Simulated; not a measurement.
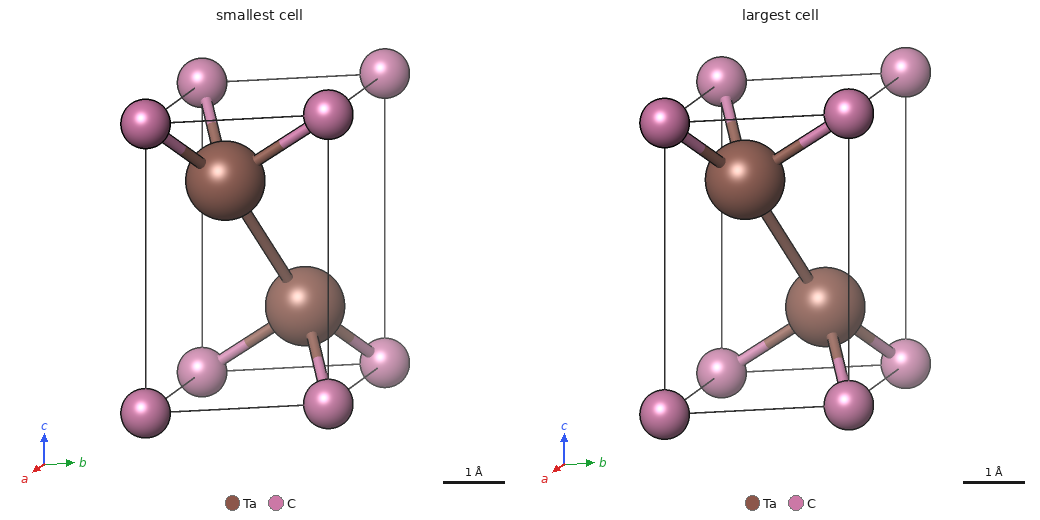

Ta₂C, space group P-3m1 (No. 164), relaxed (cell and atoms, zero pressure) with four choices of dispersion term on top of PBEsol; the smallest and the largest of the relaxed conventional cells are drawn to one scale (sticks follow a distance rule). The start was a measured structure from the Crystallography Open Database.

Alike in all runs: unnamed code; functional PBEsol; potentials built-in PAW; cutoff 420 eV; k mesh 10 × 10 × 6 on the run's cell of 3 atoms; occupations fermi-dirac, width 0.05 eV; no spin polarisation; no spin-orbit coupling. All runs are metallic.

```tsv
level	volume (Å³/atom)	a (Å)	c (Å)
D4	?	?	?
D3(BJ)-ATM	13.36	3.077	4.888
D3(BJ)	13.30	3.072	4.881
none	13.61	3.096	4.919
```

> What does D4 give?

Volume 13.52 Å³/atom; a 3.089 Å; c 4.907 Å. That is between D3(BJ)-ATM and none in volume.

> Order the levels by the relaxed volume, smallest first.

D3(BJ) (13.30 Å³/atom), D3(BJ)-ATM (13.36 Å³/atom), D4 (13.52 Å³/atom), none (13.61 Å³/atom). Rows within a few tenths of a per cent can't be told apart.

> The deposited cell has 13.77 Å³/atom. Which level comes closest?

none, off by −1.2 %; the range runs from −3.4 to −1.2 %. The runs are static, without thermal expansion or zero-point motion.

Caveat: the plane-wave basis is chosen anew once the cell has moved, so the energies of steps on either side of that aren't comparable; pairwise dispersion terms can overbind metals strongly; spin-orbit coupling is left out, which matters for Ta, if less for volumes and forces than for levels.

Time and hardware: 4 timed runs behind this (inputs of 3 atoms) took 5.2 to 7 s of wall time each, on 2 threads of Intel Xeon 6975P-C (Granite Rapids). Of these: PBEsol cell relaxation, 5.2 s; PBEsol+D4 cell relaxation, 6.3 s; PBEsol+D3(BJ) cell relaxation, 7 s. Launch command: `dft run input.yaml --threads 2 --pin off --max-ram 5632MiB --backend cpu --events-out ev --progress --plain --runs-dir out`. Each time covers all that its run computed. The hosts were shared with other jobs. The program was a development build.
